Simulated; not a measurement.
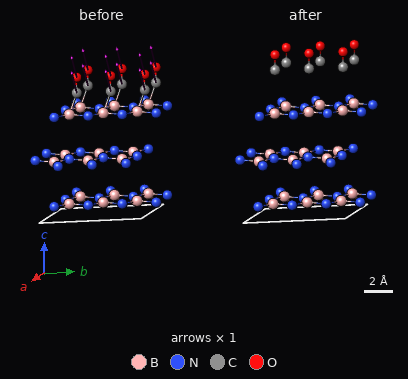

The structure of a slab of composition B$_{3}$CN$_{3}$O (cut from the P6_3/mmc phase) before (left) and after (right) a constrained relaxation, at one scale. The purple arrows give the displacements, at their true length.

The picture is a ball-and-stick view of the 2 × 3 repeat of the cell, outlined in the plane, without the vacuum, seen slightly off an axis.

Case: CO put at a bridge N-N site. The slab is the (0 0 1) face of BN with CO on it. 2 atoms are held fixed.

All numbers below come from DFT PBE+D3(BJ), scalar-relativistic, plane waves, PAW. (plane-wave cutoff 420 eV; k-point mesh 12 × 12 × 1; occupations gaussian; smearing width 0.05 eV; no spin polarisation; dipole correction; atoms relaxed in a fixed cell; force threshold 0.03 eV/Å; at most 70 steps)

Question: What changed between the two?

Answer: The largest moves, 1.86 Å, are those of C and O atoms. By element the largest moves are C 1.86 Å, O 1.84 Å, B 0.14 Å, N 0.14 Å. The cell doesn't change. Among the contacts that change: C–N 1.955 → 3.522 Å, B–C 1.665 → 3.219 Å, C–O 1.150 → 1.134 Å. Near contacts open: B–C (1.67 → 3.22 Å). After 15 accepted moves (16 points after the start) the energy has fallen by 3.242 eV per cell of the calculation. The largest force component goes from 7.2 to 0.0075 eV/Å. The line search rejected the trial step at point 11 of the run, counted from 0.

Limits of the set-up: the periodic images lie only 2.5 Å apart, so the values are limited by the cell's size.

Time and hardware: the PBE+D3(BJ) relaxation behind this (8 atoms in its input) took 3.2 min of wall time on one thread of Intel Xeon 6975P-C (Granite Rapids), with a peak memory of 0.51 GiB. Launch command: `dft run input.yaml --threads 1 --pin off --max-ram 2560MiB --backend cpu --events-out ev --progress --plain --runs-dir out`. The host was shared, so the time is rough. The program was a development build.
